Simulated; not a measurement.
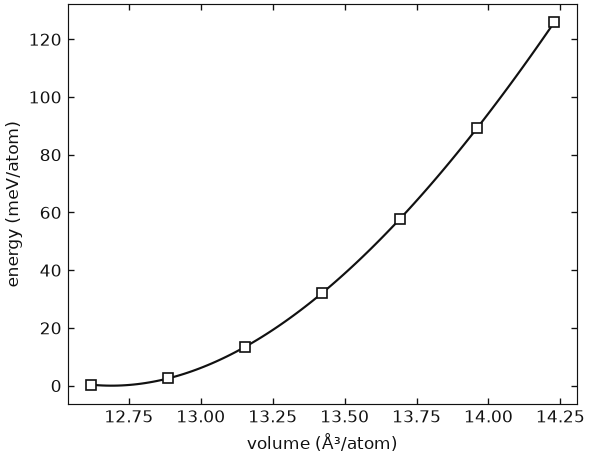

The figure shows the energy against volume for NiPt, space group R-3m (No. 166).

Starting cell:
```xyz
2
Lattice="1.3536 0.7815 4.2296 -1.3536 0.7815 4.2296 0.0000 -1.5630 4.2296" Properties=species:S:1:pos:R:3 pbc="T T T"
Pt    0.0000    0.0000    6.3445
Ni    0.0000    0.0000    0.0000
```

Calculation: plane-wave DFT, collinear spins; energies at scaled volumes of the given cell, shape and fractions fixed, counted from the fit's minimum, third-order Birch-Murnaghan fit. Level: LDA, collinear spin.

- k mesh: 11×11×11
- occupations: Fermi–Dirac
- smearing width: 0.05 eV
- potentials: built-in PAW
- wave cutoff: 420 eV
- density cutoff: 1680 eV

From this curve and the settings, what does the calculation give for the pressure at the same points?

The pressure falls from 1.58 GPa at volume 12.62 Å³/atom to −23.32 GPa at 14.23 Å³/atom, and changes sign near 12.69 Å³/atom.

```
volume (Å³/atom)  pressure (GPa)
           12.62            1.58
           12.89           -4.02
           13.15           -8.95
           13.42          -13.28
           13.69          -17.08
           13.96          -20.41
           14.23          -23.32
```

Keep in mind: spin-orbit coupling left out, heavy elements; shape and atomic fractions are frozen while scaling, which makes layered, chain and framework solids too stiff.

Time and hardware: a run of the LDA equation of state behind this (2 atoms in its input) took 1.7 min (wall time) on one thread of Intel Xeon at 2.3 GHz. The host was shared, so the time is rough. The program was a development build.
